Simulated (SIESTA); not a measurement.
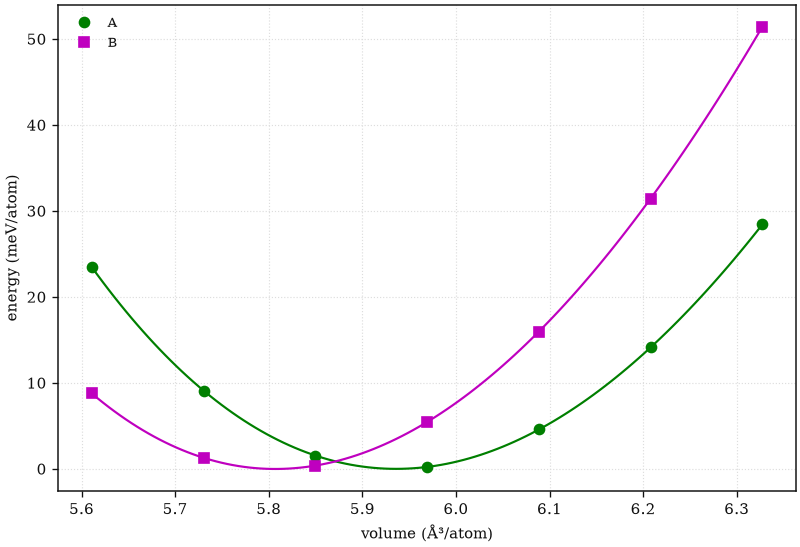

Plotted: energy against volume, with one curve for each functional, for BN (space group P6_3mc). The labels are replaced by letters. In alphabetical order the cases are: LDA; PBEsol.

How it was computed, with SIESTA 5.4.2: DFT in numerical atomic orbitals with pseudopotentials, no spin polarisation; energies at scaled volumes of the given cell, shape and fractions fixed, counted from the fit's minimum, third-order Birch-Murnaghan fit. All runs: no spin polarisation.

k mesh 12×12×6; occupations Fermi–Dirac; smearing width 0.05 eV; potentials PseudoDojo 0.4 standard, converted to PSML, two zetas on semicore shells.

Question: Which letter stands for which functional?

Answer: A: PBEsol; B: LDA.

Note: mulliken charges mean little with such far-reaching orbitals; the atomic fractions, and in a volume scan the shape, are frozen while scaling, which makes layered, chain and framework solids too stiff.

Time and hardware: 16 timed runs behind this (inputs of 4 atoms) took 91 s to 28 min of wall time each (median 3.7 min), on one thread of Intel Xeon 6975P-C (Granite Rapids) or Intel Xeon Platinum 8259CL (Skylake/Cascade Lake). The hosts were shared, so the times are rough.
